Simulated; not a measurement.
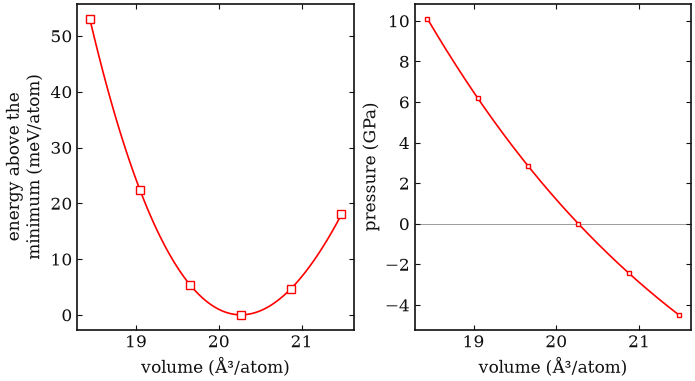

How it was computed, with an electronic-structure code: third-order Birch-Murnaghan fit to density functional energies at scaled volumes of the given relaxed cell, shape and atoms relaxed at each volume (as far as symmetry leaves them free); energies count from the fitted minimum; plane waves with PAW datasets, Γ-centred k mesh. Level: r2SCAN, no spin polarisation.

wave cutoff 500 eV; k mesh 10×10×6; occupations Gaussian; smearing width 0.1 eV.

Cell as given: a = 5.608 Å, b = 5.608 Å, c = 5.762 Å, α = 90.00°, β = 90.00°, γ = 137.85°; 6 atoms.

Caption: Energy above the minimum and pressure against volume for YAlGe, space group Cmcm (No. 63).

A third-order Birch–Murnaghan fit gives V0 = 20.27 Å³/atom, B0 = 87.7 GPa and B′ = 4.3. The energy above the minimum is 53.1 meV/atom at volume 18.442 Å³/atom and 18.0 meV/atom at 21.481 Å³/atom; the lowest computed point is at volume 20.265 Å³/atom (0.0 meV/atom). The pressure falls from 10.11 GPa at volume 18.442 Å³/atom to −4.49 GPa at 21.481 Å³/atom, and changes sign near 20.27 Å³/atom. The solid is metallic at every point.

Wall times with 6 atoms in the input, where recorded: r2SCAN fixed-volume relaxation (5 runs), 4 to 4.8 min each; r2SCAN cell relaxation, 4.7 min. They ran on one thread of Arm Neoverse V1. This isn't a like-for-like benchmark. The hosts were shared, so the times are rough. The program was a development build.
